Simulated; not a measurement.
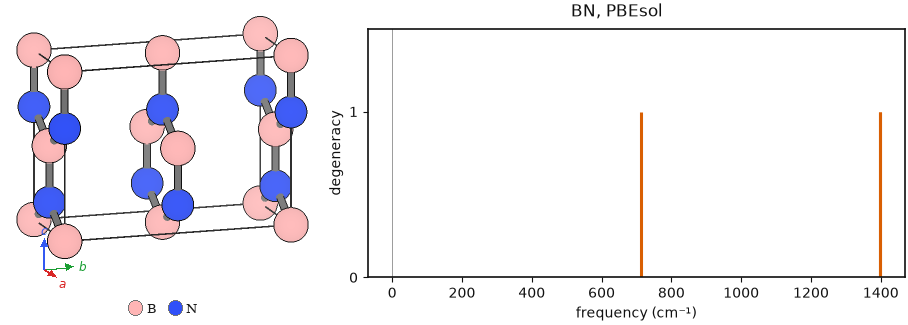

Zone-centre optical phonon frequencies (the three acoustic modes are left out) for BN, space group Fmm2 (No. 42). The conventional cell is drawn beside the plot.

No frequency is imaginary, so the structure is stable to these displacements (zone-boundary modes weren't tested here). The highest mode lies at 1398.3 cm⁻¹ (without the field of polar modes). The optical modes lie at 712.4, 1397.4, 1398.3 cm⁻¹.

Calculation: harmonic phonon frequencies at the zone centre with atoms at rest in the given cell, without the long-range term of polar modes, the three translations left out, imaginary frequencies are negative; plane waves with PAW datasets, Γ-centred k mesh. Level: PBEsol, no spin polarisation.

```json
{"setting": "wave cutoff", "value": "420 eV"}
{"setting": "k mesh", "value": "12×12×12"}
{"setting": "occupations", "value": "fixed"}
{"setting": "pressure", "value": "8 GPa"}
{"setting": "phonon method", "value": "linear response"}
```

The given structure:
```
CELL_PARAMETERS angstrom
0.00000 2.93890 2.15027
1.24671 0.00000 2.15027
1.24671 2.93890 0.00000
ATOMIC_POSITIONS crystal
B 0.00029 0.00029 0.99971
N 0.66641 0.66641 0.33359
```

Timing: the PBEsol phonon run behind this needed 6.2 min of wall time on one thread of Intel Xeon at 2.5 GHz (Skylake/Cascade Lake), with a peak memory of 1 GiB. Command: `dft run input.yaml --threads 1 --pin off --max-ram 3072MiB --backend cpu --events-out ev --progress --plain --runs-dir out`. The host was shared, and the program was a development build.
